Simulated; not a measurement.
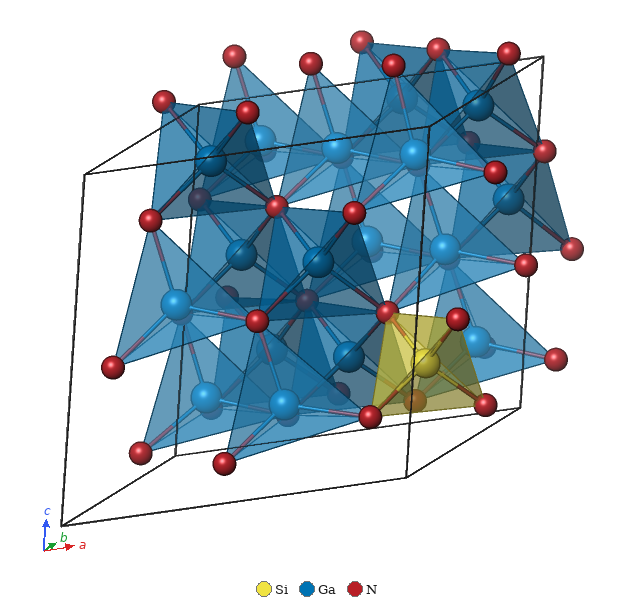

Polyhedral representation of a periodic structure, projected slightly off an axis. The box is the simulation cell; atoms on or close to its faces, edges and corners are drawn wherever they repeat. Some atoms of the next cells are drawn as well.

Pairs joined by sticks: Ga–N up to 2.48 Å, N–Si up to 2.11 Å (cut-off distances).

The composition is Ga₁₇SiN₁₈.

> What does the coordination shell of Si look like?

Each Si has four N in a tetrahedral arrangement.

> Which atoms are bonded to Ga?

Each Ga has four N in a tetrahedral arrangement.

> Describe the polyhedral units and how they are joined.

The polyhedra are GaN4 tetrahedra and SiN4 tetrahedra; they share corners.

The starting point was a structure listed in the Materials Project, repeated into a supercell with a point defect put in. The atoms were relaxed in a fixed cell with the program, DFT PBE, scalar-relativistic, plane waves, PAW.

Timing: the PBE relaxation behind this (36 atoms in its input) took 6.7 min on 4 threads of AMD EPYC (Zen 3), with a peak memory of 2 GiB. The host was shared, so the time is rough. The program was a development build.
